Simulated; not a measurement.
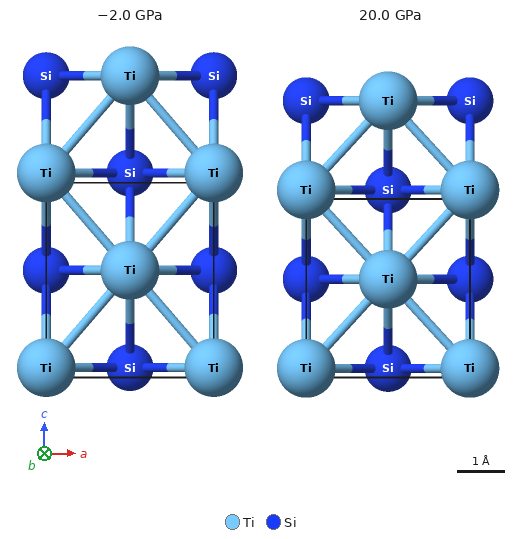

Solid TiSi (set up in Cmmm), relaxed (cell and atoms) at several target pressures. The picture shows the first and the last member. Style: ball-and-stick. Shown: the cell of the calculation, repeated 1 × 1 × 2 with one cell outlined, along the b axis.

Computed with an electronic-structure code: DFT r2SCAN, scalar-relativistic, plane waves, PAW. Settings: plane-wave cutoff 500 eV; k-point mesh 10 × 6 × 10; occupations gaussian; smearing width 0.1 eV; no spin polarisation; cell and atoms relaxed; force threshold 0.008 eV/Å.

| pressure (GPa) | volume (Å³/atom) | a (Å) | b (Å) | c (Å) |
| --- | --- | --- | --- | --- |
| −2.0 | 14.632 | 3.634 | 7.631 | 4.222 |
| 0.0 | 14.388 | 3.626 | 7.615 | 4.168 |
| 2.0 | 14.170 | 3.624 | 7.598 | 4.117 |
| 5.0 | 13.884 | 3.617 | 7.571 | 4.056 |
| 10.0 | ? | ? | ? | ? |
| 20.0 | 12.805 | 3.552 | 7.449 | 3.871 |

Estimate the missing row from the others, and compare with the calculation.

Answer. Murnaghan's form V = V₀(1 + B′P/B₀)^(−1/B′), with V₀ = 14.388 Å³ from the row at zero pressure, fits the other rows with B₀ = 127 GPa and B′ = 4.98 (largest miss 0.006 Å³). At 10.0 GPa it gives 14.388 × (1 + 4.98 × 10.0/127)^(−1/4.98) = 13.463 Å³ per atom. The calculation gives 13.473 Å³/atom (a = 3.597 Å, b = 7.528 Å, c = 3.980 Å). The estimate is 0.010 Å³/atom too low. From the first member to the last: Si–Ti 2.845 → 2.686 Å, Ti–Ti 2.785 → 2.627 Å, Si–Ti 2.634 → 2.573 Å.

The whole series:

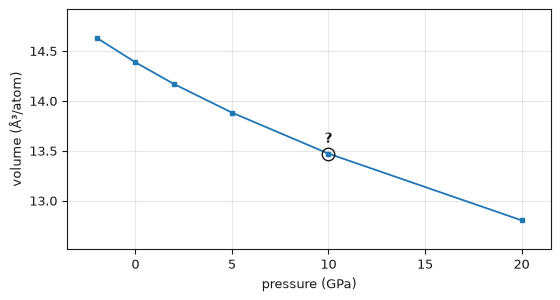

Each member starts from this one structure; whether another phase lies lower wasn't checked.

Cost: 5 of the runs behind this (inputs of 8 atoms) took 2.3 to 3.7 min of wall time each (median 2.6 min), on 2 threads of virtual AMD Turin (Zen 5). Launch command: `dft run input.yaml --threads 2 --pin off --max-ram 5120MiB --backend cpu --events-out ev --progress --plain --runs-dir out`. The hosts were shared, and the program was a development build.
